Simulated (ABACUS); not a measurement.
Electronic-structure run, with input and output: GaSb (part 2 of 2)

Continued. System: GaSb (2 atoms in the cell). Method: Kohn-Sham DFT of a periodic cell, SCAN, SG15 ONCV 1.2 PBE, no spin polarisation (ABACUS 3.10.1); cutoff 1278.93 eV, fermi-dirac of 0.05 eV. The structure derives from an entry of the Crystallography Open Database. It belongs to a series of runs on one base structure; here: bands on the converged density.

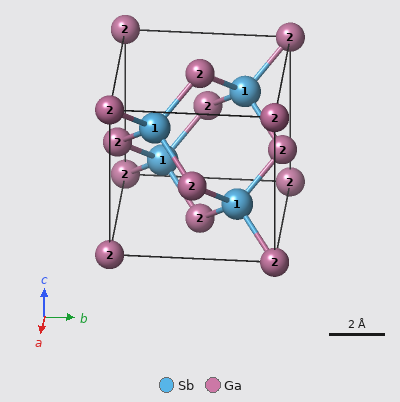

Fig. 1: The structure (ball-and-stick view of the cell 4 times as large as that of the calculation, set on its symmetry axes, seen at an oblique angle; atoms are numbered from 1 in the order of the input).

## What the program printed, continued
```
----------------------------------------------------------
 E_KohnSham     -270.7959317000      -3684.3676663394
 E_KS(sigma->0) -270.7957456786      -3684.3651353877
 E_Harris       -270.7959317000      -3684.3676663394
 E_band         -15.8759983989       -216.0040396634
 E_one_elec     -138.2139745776      -1880.4975974824
 E_Hartree      83.0206848573        1129.5543659209
 E_xc           -32.3025941749       -439.4993409609
 E_Ewald        -183.2996757618      -2493.9200319136
 E_entropy(-TS) -0.0003720429        -0.0050619034
 E_descf        0.0000000000         0.0000000000
 E_exx          0.0000000000         0.0000000000
 E_Fermi        0.6622738200         9.0106975880
----------------------------------------------------------

 charge density convergence is achieved
 final etot is -3684.3676663 eV
 EFERMI = 9.0106975880 eV

 STATE ENERGY(eV) AND OCCUPATIONS    NSPIN == 1
 1/26 kpoint (Cartesian) = 0.0000 0.0000 0.0000 (5961 pws)
       1       -19.1562      0.0196078
       2       -19.1562      0.0196078
       3       -19.1562      0.0196078
       4       -19.0888      0.0196078
       5       -19.0888      0.0196078
       6       -5.53525      0.0196078
       7       -5.53525      0.0196078
       8       -5.53525      0.0196078
       9       -5.47487      0.0196078
      10       -5.47487      0.0196078
      11       -2.99355      0.0196078
      12        8.77733      0.0194253
      13        8.95542      0.0147312
      14        8.95542      0.0147312
      15        8.95542      0.0147312
      16        11.8953    1.72586e-27
      17        11.8953    1.72586e-27
      18        11.8953    1.72586e-27
      19        15.3033    4.32495e-57
      20        18.4176    3.84509e-84
      21        18.4176    3.84509e-84
      22        19.2299        0.00000
      23        19.2299        0.00000
      24        19.2299        0.00000

 2/26 kpoint (Cartesian) = 0.0000 0.070711 0.0000 (5957 pws)
       1       -19.1563      0.0196078
       2       -19.1560      0.0196078
       3       -19.1560      0.0196078
       4       -19.0889      0.0196078
       5       -19.0887      0.0196078
       6       -5.53737      0.0196078
       7       -5.53446      0.0196078
       8       -5.53446      0.0196078
       9       -5.47512      0.0196078
      10       -5.47479      0.0196078
      11       -2.95728      0.0196078
      12        8.00832      0.0196078
      13        8.81141      0.0192502
      14        8.81141      0.0192502
      15        9.69261    2.34119e-08
      16        11.8015    1.12784e-26
      17        12.0850    3.88271e-29
      18        12.0850    3.88270e-29
      19        15.4989    8.64302e-59
      20        17.7353    3.24895e-78
      21        18.4530    1.89641e-84
      22        19.3052        0.00000
      23        19.3052        0.00000
      24        19.7701        0.00000

 3/26 kpoint (Cartesian) = 0.0000 0.14142 0.0000 (5950 pws)
       1       -19.1566      0.0196078
       2       -19.1554      0.0196078
       3       -19.1554      0.0196078
       4       -19.0891      0.0196078
       5       -19.0884      0.0196078
       6       -5.54331      0.0196078
       7       -5.53214      0.0196078
       8       -5.53214      0.0196078
       9       -5.47602      0.0196078
      10       -5.47454      0.0196078
      11       -2.84911      0.0196078
      12        7.15387      0.0196078
      13        8.46419      0.0196075
      14        8.46419      0.0196075
      15        10.3974    1.76932e-14
      16        11.6176    4.45956e-25
      17        12.5685    2.45567e-33
      18        12.5685    2.45567e-33
      19        16.0196    2.59265e-63
      20        16.8317    2.29118e-70
      21        18.5591    2.27157e-85
      22        19.5315        0.00000
      23        19.5315        0.00000
      24        20.3250        0.00000

 4/26 kpoint (Cartesian) = 0.0000 0.21213 0.0000 (5970 pws)
       1       -19.1571      0.0196078
       2       -19.1545      0.0196078
       3       -19.1545      0.0196078
       4       -19.0893      0.0196078
       5       -19.0879      0.0196078
       6       -5.55205      0.0196078
       7       -5.52854      0.0196078
       8       -5.52854      0.0196078
       9       -5.47760      0.0196078
      10       -5.47418      0.0196078
      11       -2.67097      0.0196078
      12        6.30709      0.0196078
      13        8.04208      0.0196078
      14        8.04208      0.0196078
      15        10.7227    2.64603e-17
      16        11.6331    3.27042e-25
      17        13.2147    5.98348e-39
      18        13.2147    5.98348e-39
      19        16.1074    4.47601e-64
      20        16.7694    7.96047e-70
      21        18.7361    6.58273e-87
      22        19.9100        0.00000
      23        19.9100        0.00000
      24        20.7770        0.00000

 5/26 kpoint (Cartesian) = 0.0000 0.28284 0.0000 (5958 pws)
       1       -19.1578      0.0196078
       2       -19.1533      0.0196078
       3       -19.1533      0.0196078
       4       -19.0896      0.0196078
       5       -19.0873      0.0196078
       6       -5.56228      0.0196078
       7       -5.52393      0.0196078
       8       -5.52393      0.0196078
       9       -5.47980      0.0196078
      10       -5.47370      0.0196078
      11       -2.42610      0.0196078
      12        5.47664      0.0196078
      13        7.61971      0.0196078
      14        7.61971      0.0196078
      15        10.5946    3.42946e-16
      16        11.8457    4.65477e-27
      17        13.9455    2.68895e-45
      18        13.9455    2.68895e-45
      19        15.7764    3.36048e-61
      20        17.6410    2.14193e-77
      21        18.9845    4.58285e-89
      22        20.4414        0.00000
      23        20.4414        0.00000
      24        21.2603        0.00000

 6/26 kpoint (Cartesian) = 0.0000 0.35355 0.0000 (5982 pws)
       1       -19.1585      0.0196078
       2       -19.1520      0.0196078
       3       -19.1520      0.0196078
       4       -19.0900      0.0196078
       5       -19.0866      0.0196078
       6       -5.57283      0.0196078
       7       -5.51878      0.0196078
       8       -5.51878      0.0196078
       9       -5.48253      0.0196078
      10       -5.47321      0.0196078
      11       -2.11938      0.0196078
      12        4.66952      0.0196078
      13        7.23334      0.0196078
      14        7.23334      0.0196078
      15        10.3755    2.74330e-14
      16        11.8155    8.50763e-27
      17        14.7200    5.03963e-52
      18        14.7200    5.03962e-52
      19        15.9439    1.17873e-62
      20        18.5890    1.24839e-85
      21        19.3046        0.00000
      22        21.1245        0.00000
      23        21.1245        0.00000
      24        21.8373        0.00000

[... levels at 20 further k points ...]

 --------------------------------------------
 !FINAL_ETOT_IS -3684.367666339382 eV
 --------------------------------------------

 Output bands in file: OUT.GaSb/BANDS_1.dat
```

## Standard output
```
ABACUS v3.10.1

               Atomic-orbital Based Ab-initio Computation at UStc

 dft_functional readin is: scan
 dft_functional in pseudopot file is: PBE
 Please make sure this is what you need
 dft_functional readin is: scan
 dft_functional in pseudopot file is: PBE
 Please make sure this is what you need

%%%%%%%%%%%%%%%%%%%%%%%%%%%%%%%%%%%%%%%%%%%%%%%%%%%%%%%%%%%%%%%%%%%%%%%%%%%%%%%%%%%%%%%%%%%%%%%%%%%%%%%%%
 Warning: the number of valence electrons in pseudopotential > 5 for Sb: [Kr] 4d10 5s2 5p3
 Warning: the number of valence electrons in pseudopotential > 3 for Ga: [Ar] 3d10 4s2 4p1
 Pseudopotentials with additional electrons can yield (more) accurate outcomes, but may be less efficient.
 If you're confident that your chosen pseudopotential is appropriate, you can safely ignore this warning.
%%%%%%%%%%%%%%%%%%%%%%%%%%%%%%%%%%%%%%%%%%%%%%%%%%%%%%%%%%%%%%%%%%%%%%%%%%%%%%%%%%%%%%%%%%%%%%%%%%%%%%%%%

 UNIFORM GRID DIM        : 54 * 54 * 54
 UNIFORM GRID DIM(BIG)   : 54 * 54 * 54
 ---------------------------------------------------------
 ---------------------------------------------------------
 SPIN    KPOINTS         PROCESSORS  THREADS
 1       102             4           4
 ---------------------------------------------------------
 Use plane wave basis
 ---------------------------------------------------------
 ELEMENT NATOM       XC
 Sb      1
 Ga      1
 ---------------------------------------------------------
 Initial plane wave basis and FFT box
 ---------------------------------------------------------
 -------------------------------------------
 NONSELF-CONSISTENT :
 -------------------------------------------
 START CHARGE      : file
 ITER       ETOT/eV          EDIFF/eV         DRHO         DKIN
 DA1     -3.68436767e+03   0.00000000e+00   0.0000e+00   0.0000e+00
```

This output came from the following input.

## Input file
```
INPUT_PARAMETERS
suffix              GaSb
calculation         nscf
basis_type          pw
pseudo_dir          ./
symmetry            -1
dft_functional      scan
ecutwfc             94.0
pseudo_rcut         10
nspin               1
nbands              24
ks_solver           dav
smearing_method     fd
smearing_sigma      0.00367493
scf_thr             1e-08
scf_nmax            100
mixing_type         broyden
mixing_beta         0.7
mixing_tau          1
init_chg            file
pw_diag_thr         1e-07
out_band            1
kpar                4
```

## File STRU
```
ATOMIC_SPECIES
Sb 121.7600 Sb_ONCV_PBE-1.2.upf
Ga 69.7230 Ga_ONCV_PBE-1.2.upf

LATTICE_CONSTANT
8.1751050464

LATTICE_VECTORS
0.0000000000 0.7071067812 0.7071067812
0.7071067812 0.0000000000 0.7071067812
0.7071067812 0.7071067812 0.0000000000

ATOMIC_POSITIONS
Cartesian

Sb
0.0
1
1.0606601718 1.0606601718 1.0606601718 1 1 1

Ga
0.0
1
0.0000000000 0.0000000000 0.0000000000 1 1 1
```

## File KPT
```
K_POINTS
12
Line
0.00000000 0.00000000 0.00000000 10 // G
0.50000000 0.00000000 0.50000000 10 // X
0.50000000 0.25000000 0.75000000 10 // W
0.37500000 0.37500000 0.75000000 10 // K
0.00000000 0.00000000 0.00000000 10 // G
0.50000000 0.50000000 0.50000000 10 // L
0.62500000 0.25000000 0.62500000 10 // U
0.50000000 0.25000000 0.75000000 10 // W
0.50000000 0.50000000 0.50000000 10 // L
0.37500000 0.37500000 0.75000000 1 // K
0.62500000 0.25000000 0.62500000 10 // U
0.50000000 0.00000000 0.50000000 1 // X
```

Run as:
```bash
OMP_NUM_THREADS=1 mpirun -np 4 abacus > log
```

## Key numbers

```csv
quantity,value
outcome,converged
space group (tolerance 0.01 Å),F-43m (216)
electrons treated,28
Fermi energy of the self-consistent step,8.991 eV
hardware,"4 threads of AMD EPYC (Zen 4), 16 GiB of memory available, shared host"
```
